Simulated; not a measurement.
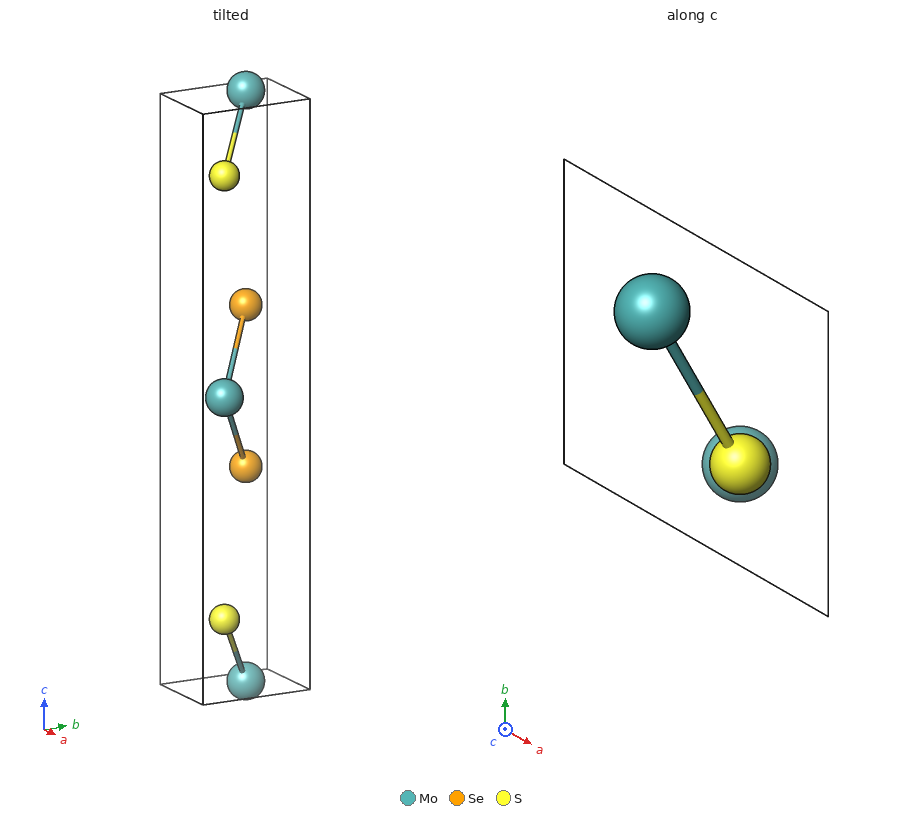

Ball-and-stick drawing of the structure, looking slightly off an axis and along the c axis. The parallelepiped is the conventional unit cell. Cell: a = 3.21 Å, b = 3.21 Å, c = 12.41 Å, α = 90.00°, β = 90.00°, γ = 120.00°.

The cell started as a structure listed in the Materials Project. Earlier steps of the study may have refined or changed the cell and positions. It was the input of a calculation with the program.

Explain the picture.

Answer. The material is MoSeS. Its lattice is primitive hexagonal, its space group P-6m2 (No. 187). Cell content 2 Mo, 2 Se, 2 S; Z = 2. Se is coordinated by three Mo in a trigonal pyramidal arrangement at about 2.5 Å. S bonds to three Mo in a trigonal pyramidal arrangement at about 2.4 Å. Mo takes two kinds of site: 1c with six S in a trigonal prismatic arrangement at about 2.4 Å; 1f with six Se in a trigonal prismatic arrangement at about 2.5 Å. Some metal-metal contacts may not be counted. The contacts within bonding distance build MoS2 and MoSe2 layers parallel to (001).

Computed with DFT PBEsol, scalar-relativistic, plane waves, PAW. Settings: an energy cutoff of 420 eV, k-grid 12×12×4, Gaussian smearing of 0.02 eV, no spin polarisation.

How large a gap does the method give, if there is one?

Answer. A semiconductor at this level, with a gap of 0.66 eV, indirect.

How are the electrons shared out in a Bader analysis?

Answer. Mo +0.91 to +1.21 e; Se -0.44 e; S -0.62 e.

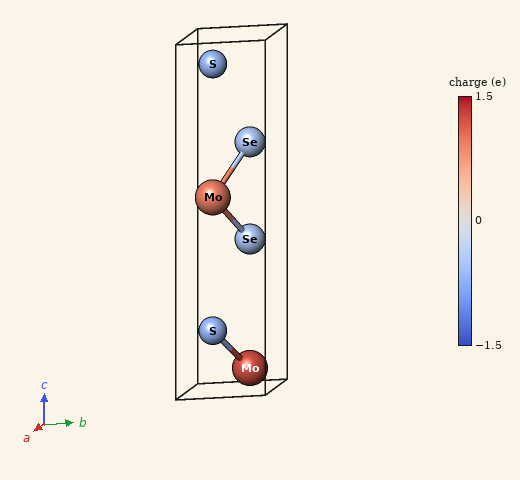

The atoms coloured by those charges. The run's cell of 6 atoms is drawn, so axes and origin can differ from the first picture.

Does this geometry sit at a stationary point of the energy?

Answer. No. The largest force is 0.27 eV/Å, on Se. The pressure is -1.0 GPa, so the cell would contract.

Run time: the PBEsol single point behind this (6 atoms in its input) took 1.9 min (wall time) on 2 threads of Arm Neoverse V2, with a peak memory of 0.88 GiB. The command was `dft run input.yaml --threads 2 --pin off --max-ram 5120MiB --backend cpu --events-out ev --progress --plain --runs-dir out`. The host was shared with other jobs. The program was a development build.
